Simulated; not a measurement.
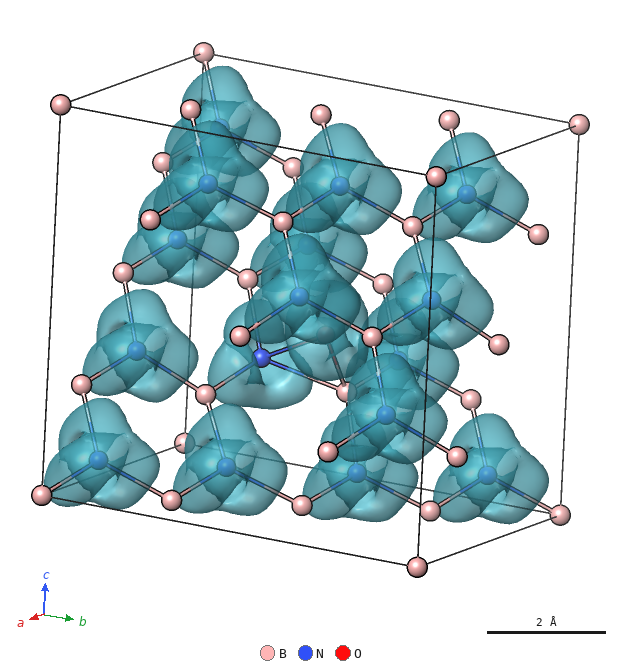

Figure 1: B16N16O (cell with a defect). Isosurface of the ELF at 0.75 (cyan), seen slightly off an axis. Only the valence region is drawn (cores and ρ < 0.01 e/Å³ removed). Sticks mark near contacts.

Method: DFT PBE+D3(BJ), scalar-relativistic, plane waves, PAW.

Core electrons are frozen (PAW), and the valence fields are smoothed inside the atomic spheres.

What do the ELF domains correspond to?

The ELF exceeds this value in 16 regions on N in which the atom's valence shell and bonds are merged and one region on O in which the atom's valence shell and bonds are merged, counted in one cell of 33 atoms. Regions shared between cells count once.

Values along the shortest contacts:
B–N (1.42 Å): the ELF peaks at about 0.90 between the atoms: a polar covalent bond. B–O (1.47 Å): the ELF peaks at about 0.85 between the atoms: a shared but strongly polarised pair.

Does the calculation make it a metal, or give it a gap?

It is gapped, with a Kohn–Sham gap of 3.4 eV on the k-point mesh, an upper bound to the gap of this method.

Run time: the PBE+D3(BJ) relaxation behind this (33 atoms in its input) needed 60 s (wall time) on 4 threads of Intel Xeon Platinum 8488C (Sapphire Rapids), with a peak memory of 0.85 GiB. The host was shared, so the time is rough. The program was a development build.
